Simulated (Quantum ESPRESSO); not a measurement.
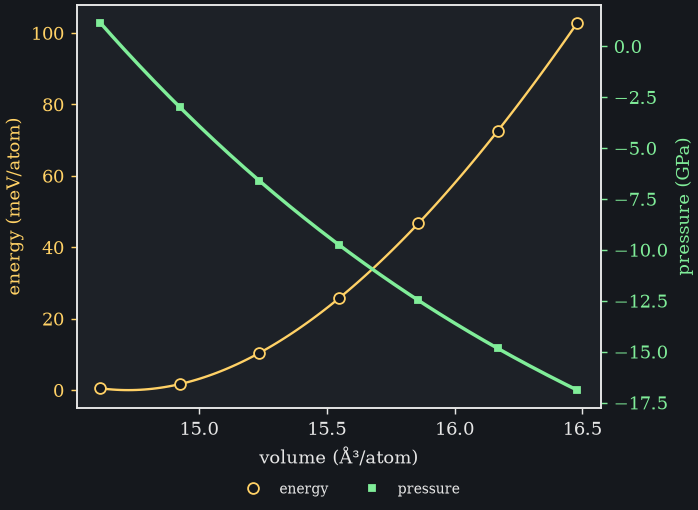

The picture above shows the energy and pressure against volume for Pd, space group Im-3m (No. 229).

Cell as given: a = 2.723 Å, b = 2.723 Å, c = 2.723 Å, α = 109.47°, β = 109.47°, γ = 109.47°; 1 atom.

Calculation (Quantum ESPRESSO 7.5): plane-wave DFT, no spin polarisation; energies at scaled volumes of the given cell, shape and fractions fixed, counted from the fit's minimum, third-order Birch-Murnaghan fit. Level: PBEsol.

- k mesh: 12×12×12
- occupations: Fermi–Dirac
- smearing width: 0.05 eV
- potentials: GBRV 1.5 PBEsol
- wave cutoff: 612.3 eV
- density cutoff: 4898 eV

The numbers behind the figure:

```
volume (Å³/atom)  energy (meV/atom)  pressure (GPa)
           14.61                  1            1.14
           14.93                  2           -3.00
           15.24                 10           -6.61
           15.55                 26           -9.75
           15.86                 47          -12.48
           16.17                 73          -14.84
           16.48                103          -16.89
```

Run time: the PBEsol equation of state behind this needed 28 s of wall time on 2 MPI ranks of Arm Neoverse V2. Command: `OMP_NUM_THREADS=1 mpirun -n 2 pw.x -nk 2 -in pw.in > pw.out`. The host was shared with other jobs, which can slow a run.
